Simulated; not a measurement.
Single-point calculation, with input and output: InSe

System: InSe (P6₃/mmc, 8 atoms in the cell).
Method: DFT, PBE, dispersion d3bj, plane waves, PAW, no spin polarisation.

The structure derives from an entry of the Crystallography Open Database. Some settings of this run were made unusual or wrong on purpose. Figures and captions count atoms from 1; the log counts them from 0 in places.

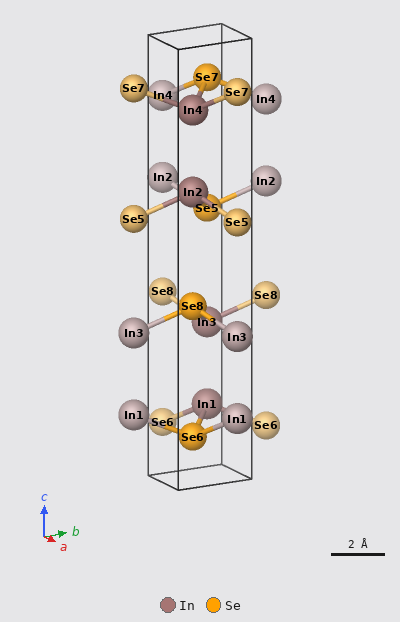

Fig. 1: The input geometry (ball-and-stick view of the cell of the calculation, seen slightly off an axis; neighbours outside the cell are drawn fainter; atoms are numbered from 1 in the order of the input). An atom can appear more than once, as a periodic image.

**Input**
```yaml
crystal:
  lattice:
    - [4.05, 0.0, 0.0]
    - [-2.025, 3.5074028853, 0.0]
    - [0.0, 0.0, 16.93]
  atoms:
    - { symbol: In, position: [0.3333333333, 0.6666666667, 0.157] }
    - { symbol: In, position: [0.6666666667, 0.3333333333, 0.657] }
    - { symbol: In, position: [0.3333333333, 0.6666666667, 0.343] }
    - { symbol: In, position: [0.6666666667, 0.3333333333, 0.843] }
    - { symbol: Se, position: [0.3333333333, 0.6666666667, 0.602] }
    - { symbol: Se, position: [0.6666666667, 0.3333333333, 0.102] }
    - { symbol: Se, position: [0.3333333333, 0.6666666667, 0.898] }
    - { symbol: Se, position: [0.6666666667, 0.3333333333, 0.398] }
basis:
  ecutwfc: 420
kpoints:
  mp_grid: { grid: [1, 1, 1] }
hamiltonian:
  xc: pbe
  dispersion: d3bj
scf:
  occupations: { method: gaussian, width: 0.02 }
  max_iter: 50
output:
  forces: true
  eigenvalues: true
  stress: true
```

Command:
```bash
dft run input.yaml --threads 2 --pin off --max-ram 5120MiB --backend cpu --events-out ev --progress --plain --runs-dir out
```

**Output**
```
Engine: dft, x86_64-unknown-linux-gnu
Pseudopotentials: kind: paw
Pseudopotential: In, paw, valence charge 13, recommended cutoff 420 eV (normal), In.paw
Pseudopotential: Se, paw, valence charge 16, recommended cutoff 420 eV (normal), Se.paw
Functional definition: PBE
  parameter kappa = 0.804
  parameter beta = 0.06672455060314922
  exchange = pbe_x(kappa = kappa, mu = beta*pi^2/3)
  correlation = pbe_c(beta = beta)
Crystal: 8 atoms, lattice volume = 240.490 Å³
Basis set: ecut = 420 eV, 4701 PW (Γ), exchange–correlation on 60×60×240 points (8 copies of the dense FFT grid, shifted against one another)
Bands: 70, of which v1, the nominal top of the filled ones, is band 58 counted from 1 (57 counted from 0)
Symmetry: 24 space group operations
Space group: P63/mmc (ITA 194), of the structure as read, at distance tolerance 6.2e-5 Å
k-points: 1
Non-local potential: In, projectors of the file, l = 0: 2, l = 1: 2, l = 2: 2, l = 3: 2
Non-local potential: Se, projectors of the file, l = 0: 2, l = 1: 2, l = 2: 3, l = 3: 1
PAW form: soft (Blöchl's): semilocal exchange-correlation on the pseudo side does not see the compensation charge
PAW one-centre angular grid: In, 590 points (default); XC on 64 Gauss nodes
PAW one-centre angular grid: Se, 590 points (default); XC on 64 Gauss nodes
Initial density: superposition of atomic densities (neutral atoms: chi_scale 0, normalization atom), corrected by the library's trained network
Initial wavefunctions: pseudopotential atomic-orbital guess
Functional: x = pbe(κ = 0.804, μ = 0.2195149727645171), c = pbe(β = 0.06672455060314922)
SCF iter   1: F=—  HF=-44249.752777 eV  |F-HF|=—  |Δ(HF+E_count)|=         —  Δρ=3.87e-2  dr2=5.63e0  ethr=1.77e-3  ⟨swp⟩=6.0  Hψ=276  notcnv=0
preconditioner: auto → Resta (q_TF=auto, 2.416 Å⁻¹)  ε∞=3.4  [insulator: Δε(μ)=0.292 eV  Ē_g=13.458 eV  σ=0.020 eV  W_gap=1.00  n_scr=66 (ndim 8)  ℏωp=20.9 eV  f_vac=0.138  D(μ)=0.00/eV (n_scr^D=0)  ε∞_Penn≈3.4]
SCF iter   2: F=—  HF=-44248.456880 eV  |F-HF|=—  |Δ(HF+E_count)|=    1.30e0  Δρ=1.95e-2  dr2=8.49e-1  ethr=1.77e-3  ⟨swp⟩=3.0  Hψ=103  notcnv=0  defer=8
SCF iter   3: F=—  HF=-44248.276224 eV  |F-HF|=—  |Δ(HF+E_count)|=   1.81e-1  Δρ=5.81e-3  dr2=1.04e-1  ethr=7.32e-4  ⟨swp⟩=3.0  Hψ=140  notcnv=0  defer=5
automatic band count: iteration 3 solves 67 bands in place of 70: the levels show a gap, and the empty bands left out lie too high to hold charge; the band table lists the bands solved (type scf.n_extra_bands for more)
SCF iter   4: F=—  HF=-44248.282527 eV  |F-HF|=—  |Δ(HF+E_count)|=   6.30e-3  Δρ=1.83e-3  dr2=8.24e-3  ethr=8.99e-5  ⟨swp⟩=2.0  Hψ=84  notcnv=0  defer=5
SCF iter   5: F=—  HF=-44248.289182 eV  |F-HF|=—  |Δ(HF+E_count)|=   6.66e-3  Δρ=4.04e-4  dr2=6.39e-4  ethr=7.10e-6  ⟨swp⟩=3.0  Hψ=124  notcnv=0  defer=5
SCF iter   6: F=—  HF=-44248.289588 eV  |F-HF|=—  |Δ(HF+E_count)|=   4.06e-4  Δρ=1.42e-4  dr2=1.13e-4  ethr=5.51e-7  ⟨swp⟩=2.0  Hψ=120  notcnv=0  defer=5
SCF iter   7: F=—  HF=-44248.289659 eV  |F-HF|=—  |Δ(HF+E_count)|=   7.05e-5  Δρ=4.37e-5  dr2=7.29e-6  ethr=9.77e-8  ⟨swp⟩=2.0  Hψ=120  notcnv=0  defer=5
SCF iter   8: F=—  HF=-44248.289681 eV  |F-HF|=—  |Δ(HF+E_count)|=   2.28e-5  Δρ=1.63e-5  dr2=7.44e-7  ethr=6.28e-9  ⟨swp⟩=2.0  Hψ=100  notcnv=0  defer=5
SCF iter   9: F=-44248.289682 eV  HF=-44248.289682 eV  |F-HF|=3.69e-8  |Δ(HF+E_count)|=   3.30e-7  Δρ=4.58e-6  dr2=6.02e-8  ethr=8.62e-11  ⟨swp⟩=13.0  Hψ=325  notcnv=0
SCF 1 converged in 9 iterations: F = -44248.289682 eV  dr2 = 6.02e-8
  greatest PAW one-centre occupation: 1.000 electrons in one spin orbital (limit 2), on the Se atom at site 6 (counted from 0), in its partial waves of l = 2
```

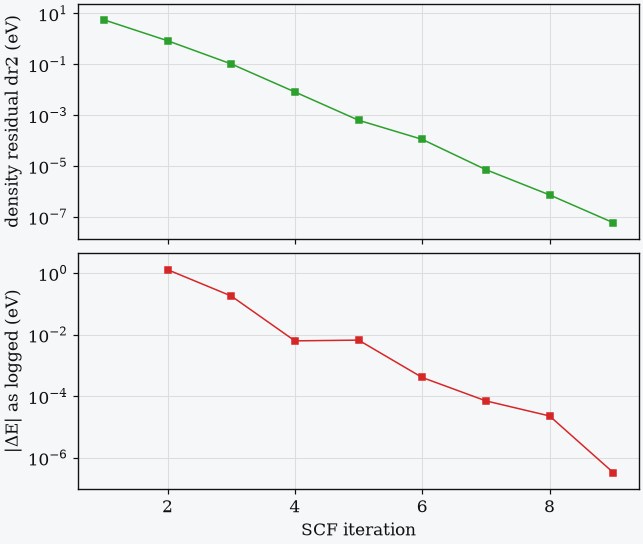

Fig. 2: Convergence of the self-consistent field: density residual dr2 and size of the energy change against the SCF iteration. The residual falls at every step.

```
SCF converged after 9 iterations
Free energy (F): -44248.289682 eV
Harris-Foulkes:  -44248.289682 eV  (|F-HF|=3.69e-8)
Internal energy: -44248.289682 eV  (E = F + TS)
E sigma→0 (E₀):  -44248.289682 eV
Fermi energy:    7.500852 eV
--- Per-component energies (eV) ---
  E_band       = -1772.444440
  E_kinetic    = 1495.374997
  E_local      = -16718.588101  (includes V_loc(G=0)·N_el)
  E_nonlocal   = -914.942182
  E_hartree    = 7746.591828
  E_xc         = -1290.109316
  E_vxc        = -804.617882  (∫ρ·V_xc dr)
  E_paw        = -24258.128524  (= ΣΔE_a)
  E_vpaw       = -322.842639  (= ΣTr[D̂ρ^β])
  E_aug_tail   = -0.002236  (compensation charges beyond the density's cutoff)
  E_ewald      = -10306.179457
  E_disp       = -2.306691  (pairwise vdW)
  E_smearing   = -0.000000  (= −TS)
  E_closure    = 0.000000  (closes the sum)
  Σ components = -44248.289682   (vs F -44248.289682, Δ=0.00e0)
--- Forces (eV/Å), atoms counted from 1 ---
  atom   1  In    -0.00000000     0.00000000     1.62597481
  atom   2  In    -0.00000000     0.00000000     1.62597481
  atom   3  In    -0.00000000     0.00000000    -1.62597481
  atom   4  In     0.00000000    -0.00000000    -1.62597481
  atom   5  Se     0.00000000     0.00000000    -3.23947104
  atom   6  Se    -0.00000000     0.00000000    -3.23947104
  atom   7  Se     0.00000000     0.00000000     3.23947104
  atom   8  Se    -0.00000000     0.00000000     3.23947104
  max |Σ_I F_I| component: 2.21e-24 eV/Å
--- Stress (GPa, compression-positive) ---
       40.400170       0.000000       0.000000
        0.000000      40.400170       0.000000
        0.000000       0.000000       8.323400
  P = ⅓ Tr σ = 29.7079 GPa (297.079 kbar)
--- Band table (eV) ---
  k-point 0: bands = ["-39.0711", "-39.0711", "-39.0711", "-39.0711", "-38.9762", "-38.9762", "-38.9762", "-38.9762", "-38.9761", "-38.9761", "-38.9761", "-38.9761", "-38.7000", "-38.7000", "-38.7000", "-38.7000", "-38.7000", "-38.7000", "-38.7000", "-38.7000", "-8.0726", "-8.0721", "-7.8981", "-7.8976", "-7.8603", "-7.8603", "-7.8599", "-7.8599", "-7.8229", "-7.8229", "-7.8226", "-7.8226", "-7.7640", "-7.7640", "-7.7640", "-7.7640", "-7.7033", "-7.7033", "-7.7032", "-7.7032", "-6.0821", "-5.9372", "-5.9152", "-5.7581", "1.3657", "1.6696", "3.2769", "3.9684", "5.8783", "5.8783", "5.9705", "5.9705", "5.9830", "5.9830", "6.0786", "6.0786", "6.2403", "7.3636", "7.6381", "8.2475", "8.7691", "9.1076", "11.2621", "11.2621", "11.3840", "11.3840", "12.1049"]
```

**Outcome**

| quantity | value |
| --- | --- |
| outcome | converged |
| space group (tolerance 0.01 Å) | P6₃/mmc (194) |
| electrons treated | 116 |
| free energy | −44248.2897 eV |
| Fermi energy | 7.501 eV |
| gap on the k-point mesh | 0.27 eV |
| pressure | 29.71 GPa |
| largest force (length of the vector) | 3.239 eV/Å |
| hardware | 2 threads of Intel Xeon @ 2.50GHz (Skylake/Cascade Lake), 189 GiB of memory available, shared host |
| wall time | 2.6 s (CPU time 4.4 s) |
| peak memory | 0.41 GiB |

**What went wrong**

A setting was made wrong on purpose: one k-point for a small cell (`kpoints.mp_grid.grid`). One point cannot sample the zone of a small cell. The program still converged; that alone doesn't make its numbers results for the intended system. The mesh needn't hold the band edges, so the true gap of this method can differ.
